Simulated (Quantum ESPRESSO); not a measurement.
System: wurtzite InP, space group P6_3mc, 4 atoms in the cell. The cell is scaled at fixed shape and fractional positions. At 25.73 Å³/atom, a = 4.168 Å, c = 6.840 Å (hexagonal axes). Method: LDA, GBRV 1.5 LDA, no spin polarisation, no spin-orbit coupling, 7×7×4 k mesh, 762 eV cutoff, Fermi-Dirac smearing of 0.05 eV (Quantum ESPRESSO).

At 25.73 Å³/atom the lowest conduction levels at the points plotted lie 0.40 eV (Γ) and 1.56 eV (A) above the valence top at Γ.

Question: How does each level move from 24.18 Å³/atom to 26.76 Å³/atom?

Answer: Γ falls by 0.56 eV and A falls by 0.27 eV. Straight lines against ln V have slopes of −5.5 eV at Γ and −2.6 eV at A. The lowest is the one at Γ, over the whole range, so among these points the gap stays direct.

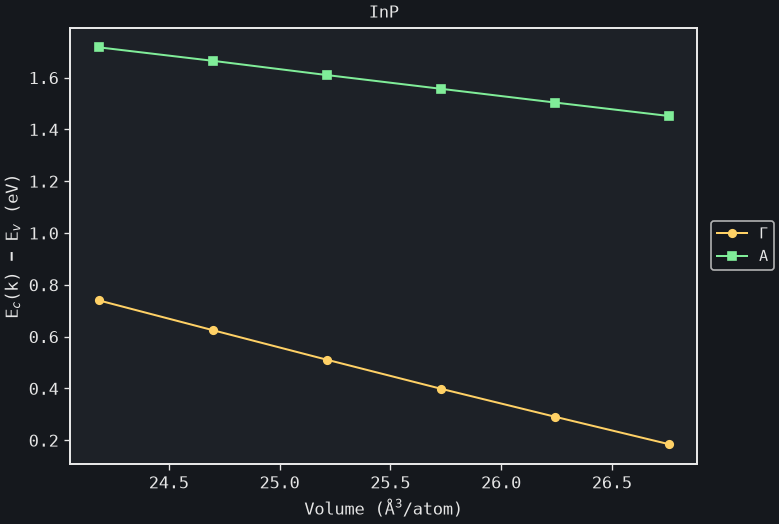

Lowest conduction level at each named k point, counted from the valence-band top at Γ.

| volume | Γ (eV) | A (eV) | pressure (GPa) |
| --- | --- | --- | --- |
| 24.18 Å³/atom | 0.74 | 1.72 | 1.4 |
| 24.70 Å³/atom | 0.62 | 1.67 | −0.1 |
| 25.21 Å³/atom | 0.51 | 1.61 | −1.5 |
| 25.73 Å³/atom | 0.40 | 1.56 | −2.8 |
| 26.24 Å³/atom | 0.29 | 1.50 | −3.9 |
| 26.76 Å³/atom | 0.18 | 1.45 | −4.8 |

Spin-orbit coupling is left out, which matters for In. LDA, GGA and most meta-GGA functionals understate gaps. The usual form of InP is zincblende.

Time and hardware: 6 timed runs behind this (LDA single point; inputs of 4 atoms) needed 24 to 26 s of wall time each (median 25 s), on 2 MPI ranks of Intel Xeon 6975P-C (Granite Rapids). Launch command: `OMP_NUM_THREADS=1 mpirun -n 2 pw.x -nk 2 -in pw.in > pw.out`. The hosts were shared with other jobs, which can slow a run. The version of Quantum ESPRESSO was 7.5.
